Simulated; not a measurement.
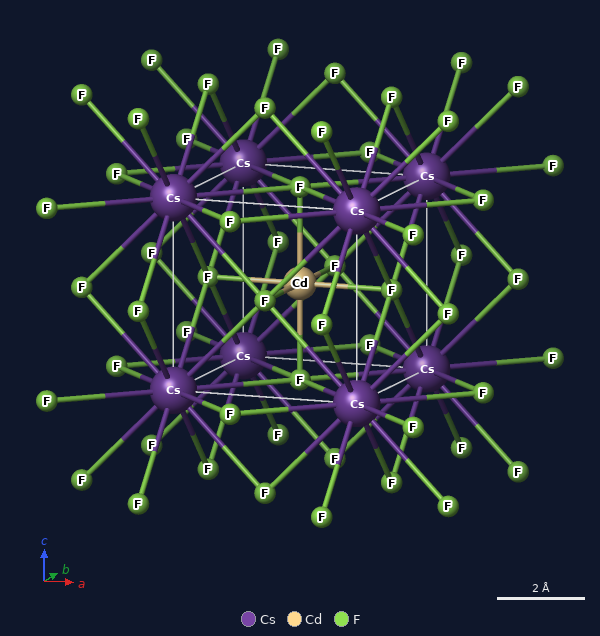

The starting point is a crystal of CsCdF3 (set up in Pm-3m). Style: ball-and-stick. Shown: the cell of the calculation, slightly off an axis.

Level of theory: DFT PBE, scalar-relativistic, plane waves, PAW. (plane-wave cutoff 420 eV; k-point mesh 6 × 6 × 6; occupations gaussian; smearing width 0.02 eV; no spin polarisation)

Now this is done to it. Biaxial strain in the a–b plane, −3.0 %, is applied. The c axis and the atoms are relaxed.

Input
```yaml
crystal:
  lattice:
    - [4.4165649514, 0.0, 0.0]
    - [0.0, 4.4165649514, 0.0]
    - [0.0, 0.0, 4.6351166191]
  atoms:
    - { symbol: Cs, position: [0.0, 0.0, 0.0] }
    - { symbol: Cd, position: [0.5, 0.5, 0.5] }
    - { symbol: F, position: [0.0, 0.5, 0.5] }
    - { symbol: F, position: [0.5, 0.0, 0.5] }
    - { symbol: F, position: [0.5, 0.5, 0.0] }
basis:
  ecutwfc: 420
kpoints:
  mp_grid: { grid: [6, 6, 6] }
hamiltonian:
  xc: pbe
scf:
  occupations: { method: gaussian, width: 0.02 }
output:
  forces: true
  stress: true
  eigenvalues: true
relax:
  adjacent_minimum: "off"
  f_tol: 0.008
  max_steps: 40
  cell: { stress_tol: 0.015, fix: [a, b, gamma] }
```

Launched with:
```bash
dft run input.yaml --threads 1 --pin off --max-ram 2560MiB --backend cpu --events-out ev --progress --plain --runs-dir out
```

**Predict the response.**

The volume changes by −3.5 %, with a = b 4.553 → 4.417 Å (−3.0 %), c 4.553 → 4.668 Å (+2.5 %). No atom moves by more than 0.005 Å relative to the cell. Near-neighbour distances before and after: Cs–F 3.220 → 3.123 to 3.213 Å, Cd–F 2.277 → 2.208 to 2.334 Å. The space group (tolerance 0.01 Å) goes from Pm-3m (No. 221) to P4/mmm (No. 123). It costs 12.0 meV per atom. Pressure: 0.0 GPa before, 2.4 GPa after. The principal stresses (compression positive) are 0.0 GPa along c and 3.6 GPa across it.

The changed structure in the same view:

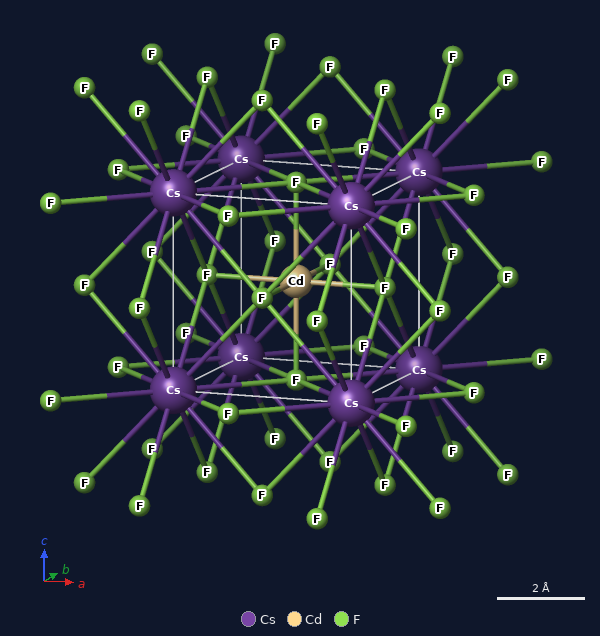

Wall times with 5 atoms in the input, where recorded: PBE single point, 1.5 s on one thread of Intel Xeon 6975P-C (Granite Rapids); PBE cell relaxation, 23 s on one thread of Intel Xeon Platinum 8488C (Sapphire Rapids). Each time covers all that its run computed. The hosts were shared, and the program was a development build.
